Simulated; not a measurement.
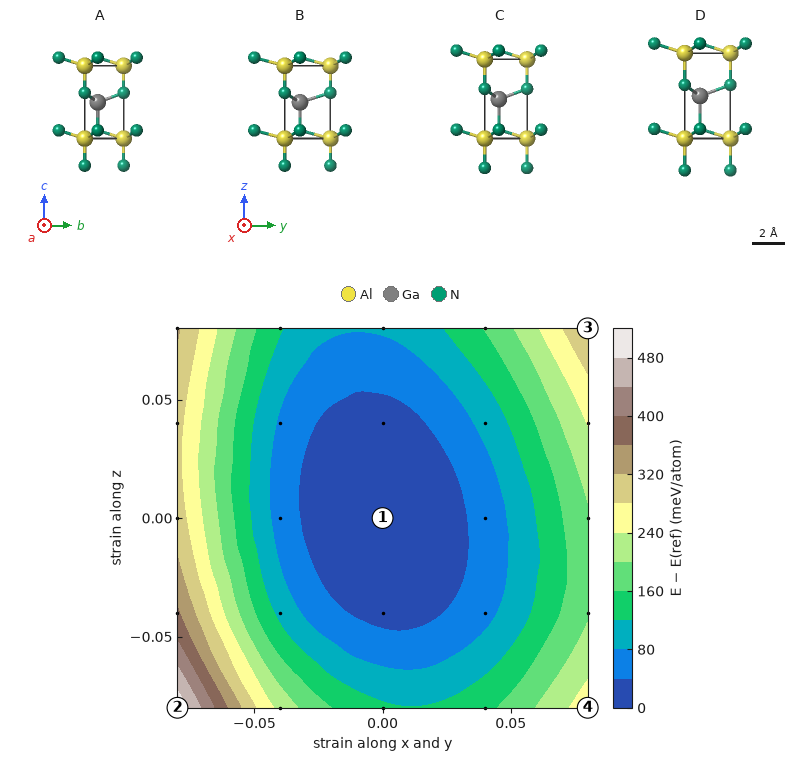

Energy scan for a crystal of AlGaN₂ (P3m1), in which the cell is strained equally along x and y and separately along z, with the atoms kept at their fractional coordinates. x, y and z are the Cartesian axes of the input. The map is interpolated between the computed points (dots). The frames are shuffled; each belongs to one numbered point. Style: ball-and-stick. Shown: the cell of the calculation, along the a axis.

All numbers below come from DFT r2SCAN, scalar-relativistic, plane waves, PAW. Settings: plane-wave cutoff 500 eV; k-point mesh 12 × 12 × 6; occupations gaussian; smearing width 0.05 eV; no spin polarisation. Energies (free energies at the smearing named) are counted from the cell as listed in its source, which wasn't relaxed.

Q: Which frame belongs to which numbered point?

A: Point 1 is frame C, at (0.000, 0.000) and 0 meV/atom; 2 is frame A, at (−0.080, −0.080) and 507 meV/atom; 3 is frame D, at (0.080, 0.080) and 320 meV/atom; 4 is frame B, at (0.080, −0.080) and 261 meV/atom. In pairs of (strain along x and y; strain along z): the lowest computed point lies at (0.000, 0.000) (0 meV/atom), the highest at (−0.080, −0.080) (507 meV/atom). The valley is tilted: raising the in-plane strain is made harder by raising the strain along z. Over the ranges scanned the energy rises more along the first axis, the in-plane strain. The pressure runs from −29.3 GPa at (0.080, 0.080) to 83.5 GPa at (−0.080, −0.080).

Cost: 25 of the runs behind this (r2SCAN single point; inputs of 4 atoms) needed 10 to 22 s of wall time each (median 14 s), on one thread of Arm Neoverse V2 or Intel Xeon at 2.7 GHz. Launch command: `dft run input.yaml --threads 1 --pin off --max-ram 2560MiB --backend cpu --events-out ev --progress --plain --runs-dir out`. The hosts were shared with other jobs. The program was a development build.
